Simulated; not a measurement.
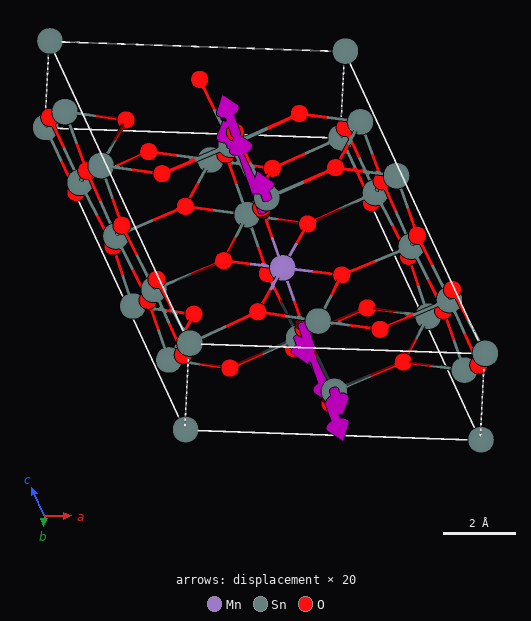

This is a relaxation of a defect cell of composition MnSn15O32 (cell charge −1). The starting structure is drawn faded, the final one solid; purple arrows show the displacements, magnified 20 times.

The picture is a ball-and-stick view of the cell of the calculation, seen from a free direction.

Case: Mn on a Sn site (a), charge -1, atoms relaxed at the host's cell, started again with a moment of 4 muB.

Theory: DFT PBE, scalar-relativistic, plane waves, PAW. Set-up: plane-wave cutoff 420 eV; k-point mesh 2 × 2 × 2; occupations gaussian; smearing width 0.01 eV; mesh shifted by (0.5, 0.5, 0.5); collinear spin; atoms relaxed in a fixed cell; force threshold 0.025 eV/Å; at most 45 steps.

### Atoms of which element are displaced furthest, and by how much?

Oxygen: up to 0.14 Å, against 0.05 Å for tin.

### Describe the change and its energy.

The largest moves, 0.14 Å, are those of O atoms. By element the largest moves are O 0.14 Å, Sn 0.05 Å. Mn stays in place. The cell stays as it was. Near-neighbour distances that change, for instance: Mn–O 1.984 → 2.124 Å, O–Sn 2.135 → 2.063 Å, O–Sn 2.110 → 2.049 Å, Mn–O 1.972 → 1.998 Å. Bond angles that change, for instance: Sn–O–Sn 99.2° → 103.0°. Over 4 accepted moves (5 points after the start) the energy falls by 0.131 eV per cell of the calculation. The largest force component goes from 0.57 to 0.014 eV/Å. The line search rejected the trial step at point 3 of the run, counted from 0.

Limits of the set-up: the cell is charged, on a uniform background, and energies carry no finite-size correction.

A run of the PBE relaxation behind this (48 atoms in its input) took 8.9 min of wall time on 4 threads of Arm Neoverse N1, with a peak memory of 3 GiB. The command was `dft run input.yaml --threads 4 --pin off --max-ram 6144MiB --backend cpu --events-out ev --progress --plain --runs-dir out`. The machine was shared, so the time is rough. The program was a development build.
